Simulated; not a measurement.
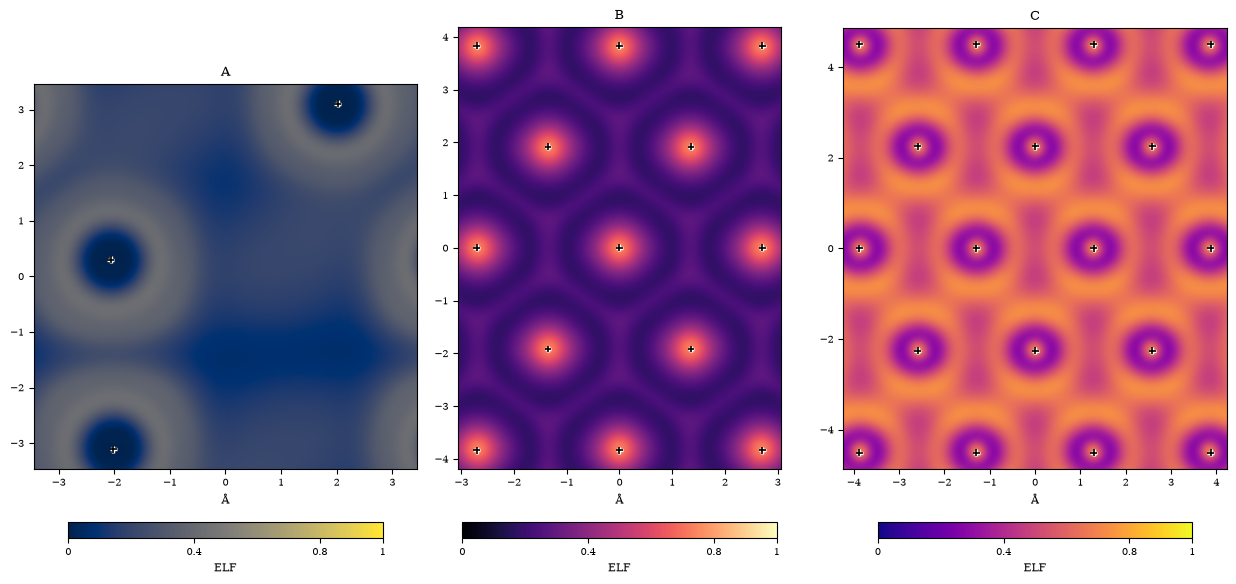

The ELF of 3 systems, each on a plane through atoms (crosses mark nuclei in the plane).

All numbers below come from Kohn-Sham DFT of a periodic cell, LDA, built-in PAW.

System 1: Pb, the (010) plane of the conventional cell. Space group C2/m; a cell that goes back to a database of computed crystals (as listed there, or changed since), not necessarily the ambient phase; computed pressure about −5 GPa in this cell.

```
Pb
1.0
     6.19640    0.00000    0.00000
     0.00000    3.56930    0.00000
    -2.15695    0.00000    6.21477
Pb
4
Cartesian
  0.9647 1.7846 4.5137
  4.0629 0.0000 4.5137
  -0.0235 0.0000 1.7010
  3.0747 1.7846 1.7010
```

System 2: Ni, the (11̄0) plane of the conventional cell. Space group Im-3m; a cell that goes back to a database of computed crystals (as listed there, or changed since), not necessarily the ambient phase; computed pressure about 2 GPa in this cell; spin-polarised.

```xyz
2
Lattice="2.7109 0.0000 0.0000 0.0000 2.7109 0.0000 0.0000 0.0000 2.7109" Properties=species:S:1:pos:R:3 pbc="T T T"
Ni    0.0000    0.0000    0.0000
Ni    1.3555    1.3555    1.3555
```

System 3: Si, the (11̄0) plane of the conventional cell. Space group I4/mmm; a cell that goes back to a database of computed crystals (as listed there, or changed since), not necessarily the ambient phase; computed pressure about 7 GPa in this cell.

```cif
data_structure
_symmetry_space_group_name_H-M 'P 1'
_symmetry_Int_Tables_number 1
_cell_length_a 3.1874
_cell_length_b 3.1874
_cell_length_c 2.5868
_cell_angle_alpha 90.000
_cell_angle_beta 90.000
_cell_angle_gamma 90.000
_cell_volume 26.28
loop_
_atom_site_label
_atom_site_type_symbol
_atom_site_fract_x
_atom_site_fract_y
_atom_site_fract_z
_atom_site_occupancy
Si1 Si 0.00000 0.00000 0.00000 1
Si2 Si 0.50000 0.50000 0.50000 1
```

Which map belongs to which system?

Answer. Panel A is system 1, Pb: the plane holds Pb. Pb–Pb (3.40 Å): the ELF is about 0.25 at the midpoint: no shared electron pair shows on this line. Panel B is system 2, Ni: the plane holds Ni. Ni–Ni (2.35 Å): the ELF is about 0.25 at the midpoint: no shared electron pair shows on this line. Panel C is system 3, Si: the plane holds Si. Si–Si (2.59 Å): the ELF peaks at about 0.60 between the atoms.

Cost: 3 timed runs behind this (LDA single point) took 4.7 to 23 s of wall time each, on 2 threads of Intel Xeon at 2.5 GHz (Skylake/Cascade Lake). Launch command: `dft run input.yaml --threads 2 --pin off --max-ram 5632MiB --backend cpu --events-out ev --progress --plain --runs-dir out`. The hosts were shared, so the times are rough. The program was a development build.
